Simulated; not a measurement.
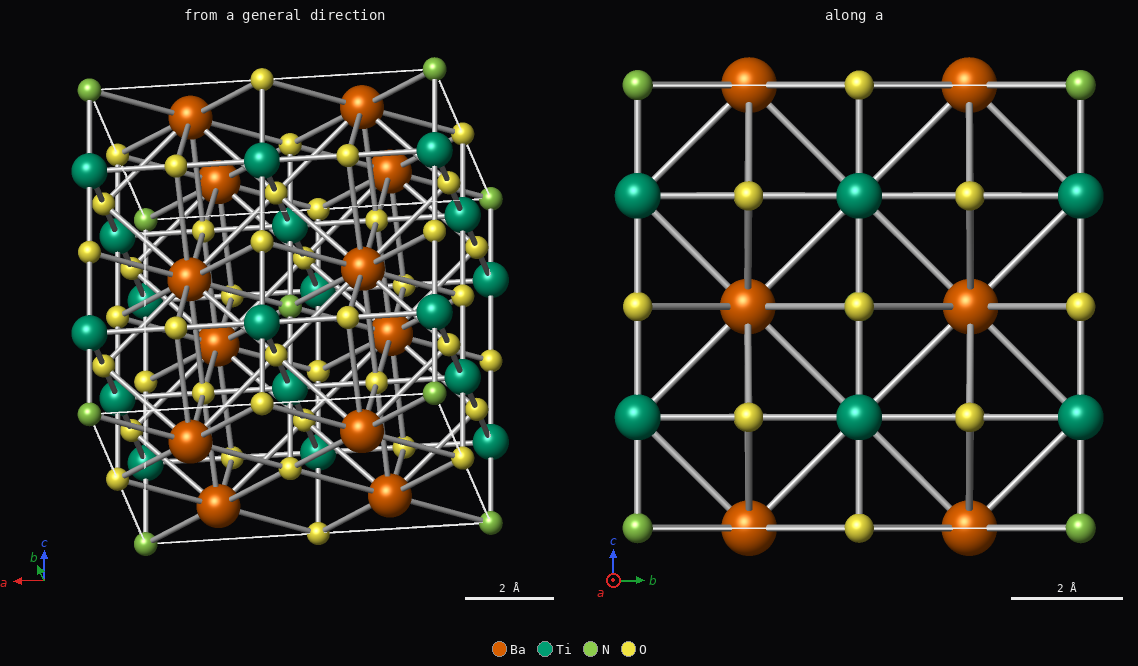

The figure gives a ball-and-stick picture of the atoms, viewed from a general direction and along the a axis. The outline marks the conventional unit cell.

Cell constants: a = 8.01 Å, b = 8.01 Å, c = 8.01 Å, α = 90.00°, β = 90.00°, γ = 90.00°.

The composition is Ba$_{4}$Ti$_{4}$NO$_{11}$.

### Identify the Bravais lattice.

Body-centred tetragonal.

### What is N bonded to?

Four Ba and two Ti in a distorted octahedral arrangement (about 2.8 Å to Ba, 2.0 Å to Ti).

### Give the coordination environment of O.

Four Ba and two Ti in a distorted octahedral arrangement (about 2.8 Å to Ba, 2.0 Å to Ti).

Origin of the cell: a structure as deposited in the Crystallography Open Database, repeated into a supercell with a point defect put in. The atoms were relaxed in a fixed cell with DFT, PBE, plane-wave PAW, scalar-relativistic.

Time and hardware: the run behind this (20 atoms in its input) took 1.9 min of wall time on one thread of Intel Xeon Platinum 8488C (Sapphire Rapids), with a peak memory of 0.88 GiB. The host was shared, and the program was a development build.
